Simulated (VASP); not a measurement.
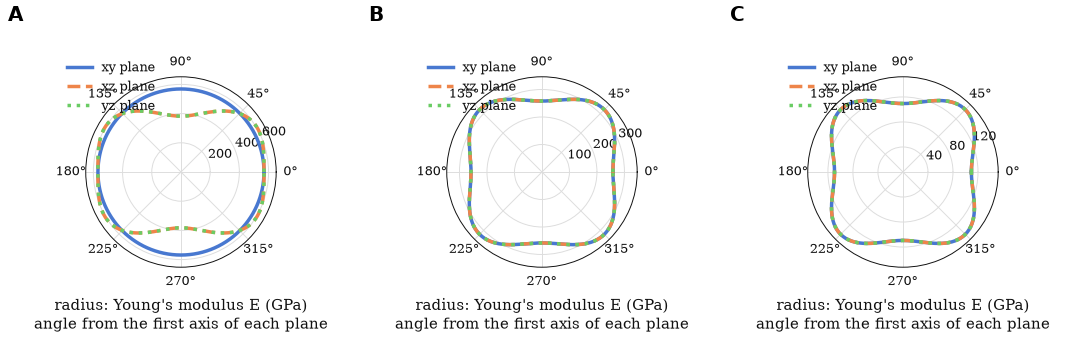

Each panel shows the Young's modulus as a function of direction in the xy, xz and yz planes for one of these solids: BAs, F-43m (No. 216), 13.2 Å³/atom; NbB₂, P6/mmm (No. 191), 8.9 Å³/atom; Ta, Im-3m (No. 229), 17.4 Å³/atom.

Method: plane-wave DFT, no spin polarisation; elastic constants in Voigt order on the axes of the given cell (VASP 6.6.1). Level: LDA.

Match the panels to the solids.

A is NbB₂ (E along x, y, z: 569, 569, 382 GPa); B is BAs (E along x, y, z: 258, 258, 258 GPa); C is Ta (E along x, y, z: 109, 109, 109 GPa).

For BAs, limits of the calculation: lda forms differ.

Run times: 3 timed runs behind this took 3.7 to 13 min of wall time each, on 1 to 4 MPI ranks of Intel Xeon Platinum 8175M (Skylake/Cascade Lake) or Intel Xeon Platinum 8488C (Sapphire Rapids). The hosts were shared with other jobs.
